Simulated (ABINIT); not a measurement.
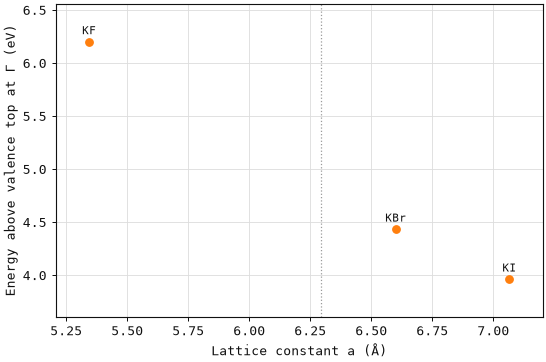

Lowest conduction level at Γ, counted from the valence-band top at Γ, for four rocksalt crystals against the lattice constant, each in its database cell. All by ABINIT with PBE, without spin-orbit coupling, no moments; potentials: SG15 NC PBE v1.2 (KF); PseudoDojo NC SR PBE v0.4.1 standard (KCl and KBr); unnamed-code NC PBE (KI).

| compound | a (Å) | k mesh | Γ (eV) |
| --- | --- | --- | --- |
| KF | 5.344 | 7×7×7 | 6.20 |
| KBr | 6.600 | 7×7×7 | 4.44 |
| KI | 7.066 | 5×5×5 | 3.96 |

> KCl (a = 6.293 Å, dotted line) is left out. Estimate its value at Γ.

A straight line through the other values at Γ gives 4.93 eV. The run gives 5.19 eV at Γ, so the line misses by 0.26 eV: a straight line in the lattice constant doesn't capture this level.

> How does the value at Γ change from F to I?

KF 6.20, KCl 5.19, KBr 4.44 and KI 3.96 eV: it falls at each step to the heavier element.

LDA, GGA and most meta-GGA functionals understate gaps. Spin-orbit coupling is left out, which matters for I and Br. The cells aren't all at rest for this functional, so they lie at different pressures.

Wall time of the runs with 2 atoms in the input: PBE single point (3 runs), 15 to 44 s each; PBE band structure, 5.9 min. They ran on one thread of various Arm Neoverse and Intel Xeon processors. Launch command: `abinit run.abi > log 2>&1`. The times give a sense of scale, and aren't a controlled comparison. The hosts were shared, so the times are rough.
